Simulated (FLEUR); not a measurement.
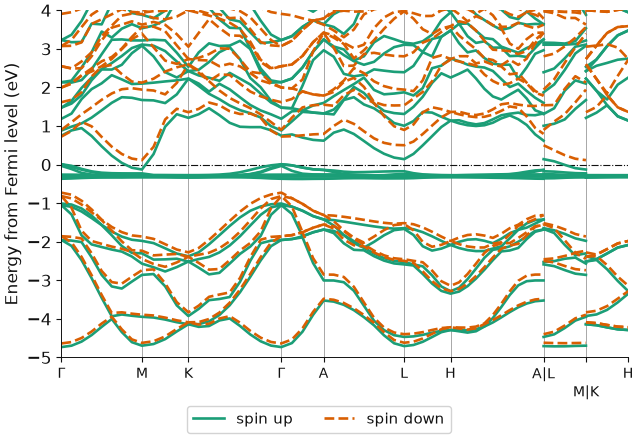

Write a caption that states what the plot shows.

Band structure of EuMg₂Sb₂, space group P-3m1, 5 atoms in the cell (a = 4.695 Å, c = 7.724 Å (hexagonal axes)). FLEUR MaX-R8.1 (later development tree); LDA, all-electron, collinear spin, ferromagnetic start, no spin-orbit coupling, 7×7×4 k mesh, Fermi-Dirac smearing of 0.05 eV. Energies are counted from the Fermi level.

A half-metal: spin-up bands cross the Fermi level, while the spin-down bands leave a gap of 0.84 eV along the path around it. The cell's moment is 7.0 μB, a whole number as a half-metal requires. At K the nearest levels lie 0.27 eV below and 1.21 eV above the Fermi level. 6 bands within 1.5 eV of the Fermi level are narrower than 0.3 eV along the path; they lie between −0.4 and 0.0 eV and signal localised states.

The run ends ferromagnetic, with 7.00 μB a cell. A cell with one magnetic atom can't hold antiferromagnetic order, which such compounds often take. Without U or exact exchange the open f shell lies at the Fermi level, which spoils levels, moments and volumes. Spin-orbit coupling is left out, which matters for Eu and Sb. Bands are joined in order of energy, so crossings between the computed points show as kinks or gaps.

Cost: the LDA band structure behind this (5 atoms in its input) needed 7.3 min (wall time) on 4 MPI ranks of Intel Xeon 6975P-C (Granite Rapids). Command: `inpgen -f crystal.txt -profile fastHighL; mpirun -n 4 fleur_MPI -pe_per_kpt 1; mpirun -n 4 fleur_MPI -pe_per_kpt 1 (bands)`. The host was shared with other jobs.
